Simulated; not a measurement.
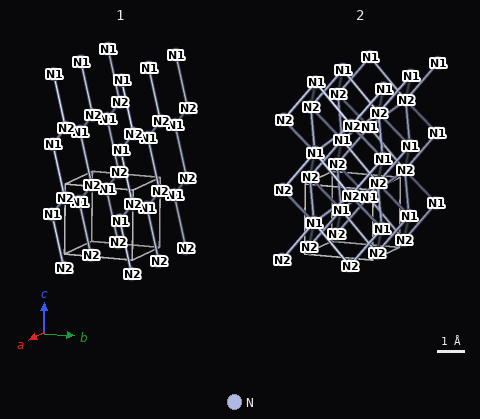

Two geometries of crystalline N (set up in P-1) (coarse preliminary run), drawn at one scale. One is the start of a relaxation, the other its converged end. A ball-and-stick model of the cell of the calculation, reduced to other axes, repeated 3 × 2 × 3 with one cell outlined, seen slightly off an axis. Lengths and directions refer to the drawn axes.

Level of theory: DFT PBE, scalar-relativistic, plane waves, PAW. (plane-wave cutoff 220 eV; occupations gaussian; smearing width 0.1 eV; no spin polarisation; atoms relaxed in a fixed cell; force threshold 0.02 eV/Å; at most 30 steps)

> Which of the two is the end point?

Structure 1 is the relaxed one. Case: input drawn at random. The largest moves, 0.88 Å, are those of N1 and N2. N1 goes along [0 −3 1]. The cell doesn't change. Near-neighbour distances that change, for instance: N1–N2 2.129 → 3.701 Å, N1–N2 (another image) 1.906 → 3.079 Å, N1–N2 (another image) 1.919 → 2.870 Å, N1–N2 (another image) 1.977 → 1.078 Å. The space group stays P-1 (No. 2). The energy falls by 2240 meV per atom in 15 accepted moves (17 points after the start). The largest force component goes from 1.5 to 0.0036 eV/Å. The line search rejected the trial step at point 12 of the run, counted from 0. 1 step only repeated the SCF at the same geometry.

Limits of the set-up: the cutoff lies below the recommended one.

The PBE relaxation behind this (2 atoms in its input) took 7.6 s (wall time) on one thread (processor not recorded). Command: `dft run input.yaml --threads 1 --pin off --max-ram 1331MiB --backend cpu --events-out ev --progress --plain --runs-dir out`. The program was a development build.
